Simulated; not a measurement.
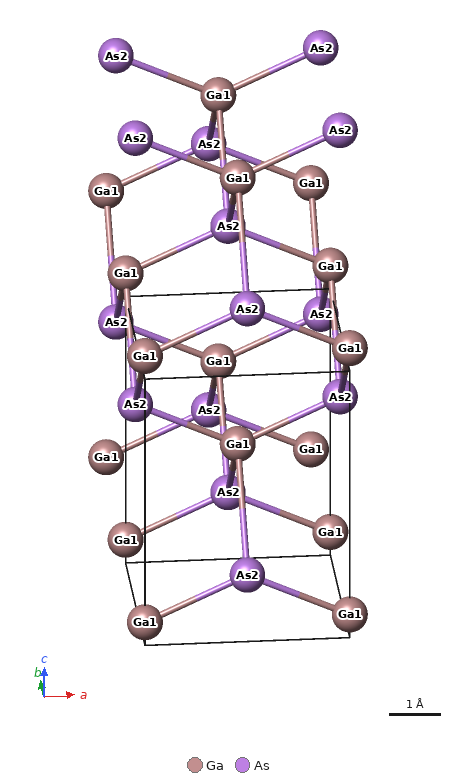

Figure 1. The structure as given in the input (ball-and-stick view of the cell 2 times as large as that of the calculation, set on its symmetry axes, repeated 1 × 2 × 2, seen at an oblique angle; atoms are numbered from 1 in the order of the input). Near neighbours in the crystal (not all of them lie inside the picture): Ga has 4 As at 2.24 to 2.81 Å; As has 4 Ga at 2.24 to 2.81 Å.

## Two runs on GaAs

System: GaAs (2 atoms in the cell).
Method of run 1: DFT PBE, scalar-relativistic, plane waves, PAW, no spin polarisation.

The structure derives from an entry of the Crystallography Open Database. Text and figures count atoms from 1; the logs count them from 0 in places.

## Input, run 1
```yaml
crystal:
  lattice:
    - [0.0, 2.8726922659, 2.8726922659]
    - [2.8726922659, 0.0, 2.8726922659]
    - [2.8726922659, 2.8726922659, 0.0]
  atoms:
    - { symbol: Ga, position: [-0.087026377, -0.087026377, 0.087026377] }
    - { symbol: As, position: [0.75, 0.75, 0.75] }
basis:
  ecutwfc: 420
kpoints:
  mp_grid: { grid: [10, 10, 10] }
hamiltonian:
  xc: pbe
scf:
  occupations: { method: gaussian, width: 0.03 }
output:
  forces: true
  stress: true
  eigenvalues: true
```

Launched with:
```bash
dft run input.yaml --threads 1 --pin off --max-ram 2560MiB --backend cpu --events-out ev --progress --plain --runs-dir out
```

Hardware: 1 thread of Intel Xeon @ 2.90GHz (Ice Lake), 32 GiB of memory available, shared host.

## Output, shortened to warnings, some set-up lines, iterations and results (run 1)
```
Basis set: ecut = 420 eV, 941 PW (Γ), exchange–correlation on 60×60×60 points (8 copies of the dense FFT grid, shifted against one another)
Symmetry: 4 space group operations
k-points: 171 of 1000 (time reversal used)
Initial density: superposition of atomic densities (neutral atoms: chi_scale 0, normalization atom), corrected by the library's trained network
[...]
SCF iter   1: F=—  HF=-8638.911827 eV  |F-HF|=—  |Δ(HF+E_count)|=         —  Δρ=1.76e-3  dr2=1.72e-3  ethr=1.77e-3  ⟨swp⟩=6.0  Hψ=15081  notcnv=0
SCF iter   2: F=—  HF=-8638.912181 eV  |F-HF|=—  |Δ(HF+E_count)|=   3.53e-4  Δρ=9.92e-4  dr2=6.71e-4  ethr=6.15e-6  ⟨swp⟩=2.2  Hψ=5963  notcnv=0
SCF iter   3: F=—  HF=-8638.912275 eV  |F-HF|=—  |Δ(HF+E_count)|=   9.46e-5  Δρ=3.07e-4  dr2=6.22e-5  ethr=2.40e-6  ⟨swp⟩=2.0  Hψ=5589  notcnv=0
SCF iter   4: F=—  HF=-8638.912204 eV  |F-HF|=—  |Δ(HF+E_count)|=   7.16e-5  Δρ=1.94e-4  dr2=3.23e-5  ethr=2.22e-7  ⟨swp⟩=2.0  Hψ=5435  notcnv=0
SCF iter   5: F=—  HF=-8638.912211 eV  |F-HF|=—  |Δ(HF+E_count)|=   7.40e-6  Δρ=8.31e-5  dr2=5.76e-6  ethr=1.15e-7  ⟨swp⟩=2.0  Hψ=5452  notcnv=0
SCF iter   6: F=—  HF=-8638.912216 eV  |F-HF|=—  |Δ(HF+E_count)|=   4.61e-6  Δρ=5.29e-5  dr2=8.25e-7  ethr=2.06e-8  ⟨swp⟩=2.0  Hψ=5433  notcnv=0
SCF iter   7: F=—  HF=-8638.912215 eV  |F-HF|=—  |Δ(HF+E_count)|=   3.71e-7  Δρ=2.37e-5  dr2=2.00e-7  ethr=2.95e-9  ⟨swp⟩=2.0  Hψ=4618  notcnv=0
SCF iter   8: F=-8638.912216 eV  HF=-8638.912216 eV  |F-HF|=6.64e-9  |Δ(HF+E_count)|=   3.28e-7  Δρ=5.97e-6  dr2=1.41e-8  ethr=3.57e-10  ⟨swp⟩=5.1  Hψ=14030  notcnv=0
SCF 1 converged in 8 iterations: F = -8638.912216 eV  dr2 = 1.41e-8
SCF converged after 8 iterations
Free energy (F): -8638.912216 eV
Harris-Foulkes:  -8638.912216 eV  (|F-HF|=6.64e-9)
Internal energy: -8638.912069 eV  (E = F + TS)
E sigma→0 (E₀):  -8638.912142 eV
Entropy (-TS):   -0.000147 eV (-0.074 meV/atom)
Fermi energy:    7.990913 eV
--- Per-component energies (eV) ---
  E_band       = -332.424289
  E_kinetic    = 219.349992
  E_local      = -4035.255301  (includes V_loc(G=0)·N_el)
  E_nonlocal   = -246.498852
  E_hartree    = 2022.395560
  E_xc         = -148.512985
  E_vxc        = -137.436223  (∫ρ·V_xc dr)
  E_paw        = -3823.018183  (= ΣΔE_a)
  E_vpaw       = -177.377635  (= ΣTr[D̂ρ^β])
  E_aug_tail   = -0.000086  (compensation charges beyond the density's cutoff)
  E_ewald      = -2627.372214
  E_smearing   = -0.000147  (= −TS)
  E_closure    = -0.000000  (closes the sum)
  Σ components = -8638.912216   (vs F -8638.912216, Δ=0.00e0)
--- Forces (eV/Å), atoms counted from 1 ---
  atom   1  Ga    -0.00000000     0.00000000     3.37768533
  atom   2  As    -0.00000000     0.00000000    -3.37769271
  max |Σ_I F_I| component: 7.38e-6 eV/Å
--- Stress (GPa, compression-positive) ---
        8.354326      11.608244       0.000000
       11.608244       8.354326       0.000000
        0.000000       0.000000       1.266277
  P = ⅓ Tr σ = 5.9916 GPa (59.916 kbar)
```

Run 2 used a changed input.

## The two runs side by side

```csv
quantity,run 1,run 2
outcome,converged,converged
free energy per atom (eV),−4319.4561,−4319.7326
gap on the mesh (eV),0.00,0.00
pressure (GPa),5.99,2.49
largest force (eV/Å),3.378,2.421
SCF iterations,8,6
irreducible k-points,171,171
plane waves at Γ,941,941
wall time (shared host),9.1 s,9.1 s
```

Which change of the input explains these differences?

The change (lines with − go, lines with + come):
```diff
-    - { symbol: Ga, position: [-0.087026377, -0.087026377, 0.087026377] }
+    - { symbol: Ga, position: [0.0543914856, 0.0543914856, -0.0543914856] }
```

With the same functional and potentials, run 2 lies 276.4 meV per atom lower. The pressure goes from 5.99 to 2.49 GPa. The largest force goes from 3.378 to 2.421 eV/Å. The SCF takes 6 iterations against 8.

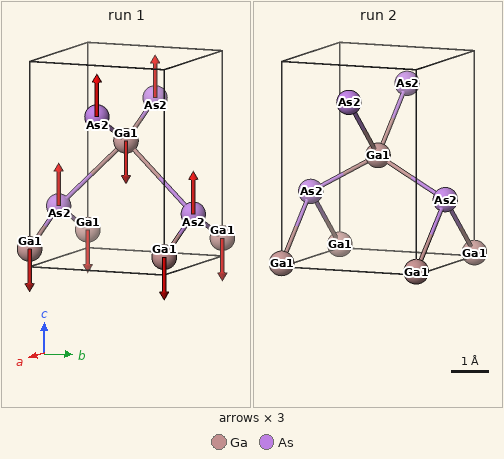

Figure 2. The two input geometries at one scale (ball-and-stick view of the cell 2 times as large as that of the calculation, set on its symmetry axes, seen slightly off an axis). The red arrows on the first give the shifts of the atoms relative to the cell, magnified 3 times. The largest moves, 0.41 Å, are those of Ga1 and As2. By element the largest moves are As 0.41 Å, Ga 0.41 Å. The cell stays as it was. Among the contacts that change: Ga1–As2 2.806 → 2.321 Å.

## Output, shortened to warnings, some set-up lines, iterations and results (run 2)
```
Basis set: ecut = 420 eV, 941 PW (Γ), exchange–correlation on 60×60×60 points (8 copies of the dense FFT grid, shifted against one another)
Symmetry: 4 space group operations
k-points: 171 of 1000 (time reversal used)
Initial density: superposition of atomic densities (neutral atoms: chi_scale 0, normalization atom), corrected by the library's trained network
[...]
SCF iter   1: F=—  HF=-8639.465789 eV  |F-HF|=—  |Δ(HF+E_count)|=         —  Δρ=1.66e-3  dr2=1.88e-3  ethr=1.77e-3  ⟨swp⟩=6.0  Hψ=14762  notcnv=0
SCF iter   2: F=—  HF=-8639.465141 eV  |F-HF|=—  |Δ(HF+E_count)|=   6.48e-4  Δρ=8.62e-4  dr2=2.87e-4  ethr=6.72e-6  ⟨swp⟩=2.0  Hψ=6662  notcnv=0
SCF iter   3: F=—  HF=-8639.465076 eV  |F-HF|=—  |Δ(HF+E_count)|=   6.55e-5  Δρ=2.80e-4  dr2=3.34e-5  ethr=1.02e-6  ⟨swp⟩=2.0  Hψ=4617  notcnv=0
SCF iter   4: F=—  HF=-8639.465095 eV  |F-HF|=—  |Δ(HF+E_count)|=   1.90e-5  Δρ=1.44e-4  dr2=9.56e-6  ethr=1.19e-7  ⟨swp⟩=2.0  Hψ=4466  notcnv=0
SCF iter   5: F=—  HF=-8639.465102 eV  |F-HF|=—  |Δ(HF+E_count)|=   7.30e-6  Δρ=4.53e-5  dr2=9.26e-7  ethr=3.41e-8  ⟨swp⟩=2.0  Hψ=3762  notcnv=0
SCF iter   6: F=-8639.465103 eV  HF=-8639.465103 eV  |F-HF|=5.55e-9  |Δ(HF+E_count)|=   4.68e-7  Δρ=1.00e-5  dr2=4.03e-8  ethr=3.57e-10  ⟨swp⟩=3.0  Hψ=12814  notcnv=0
SCF 1 converged in 6 iterations: F = -8639.465103 eV  dr2 = 4.03e-8
SCF converged after 6 iterations
Free energy (F): -8639.465103 eV
Harris-Foulkes:  -8639.465103 eV  (|F-HF|=5.55e-9)
Internal energy: -8639.465062 eV  (E = F + TS)
E sigma→0 (E₀):  -8639.465082 eV
Entropy (-TS):   -0.000041 eV (-0.020 meV/atom)
Fermi energy:    8.040831 eV
--- Per-component energies (eV) ---
  E_band       = -329.486089
  E_kinetic    = 218.673993
  E_local      = -4006.000842  (includes V_loc(G=0)·N_el)
  E_nonlocal   = -246.072890
  E_hartree    = 2009.858471
  E_xc         = -148.114953
  E_vxc        = -136.963400  (∫ρ·V_xc dr)
  E_paw        = -3823.838638  (= ΣΔE_a)
  E_vpaw       = -178.835489  (= ΣTr[D̂ρ^β])
  E_aug_tail   = -0.000109  (compensation charges beyond the density's cutoff)
  E_ewald      = -2643.970093
  E_smearing   = -0.000041  (= −TS)
  E_closure    = -0.000000  (closes the sum)
  Σ components = -8639.465103   (vs F -8639.465103, Δ=0.00e0)
--- Forces (eV/Å), atoms counted from 1 ---
  atom   1  Ga    -0.00000000    -0.00000000    -2.42112976
  atom   2  As     0.00000000    -0.00000000     2.42113709
  max |Σ_I F_I| component: 7.33e-6 eV/Å
--- Stress (GPa, compression-positive) ---
        3.404106      -6.767138       0.000000
       -6.767138       3.404106       0.000000
        0.000000       0.000000       0.656981
  P = ⅓ Tr σ = 2.4884 GPa (24.884 kbar)
```
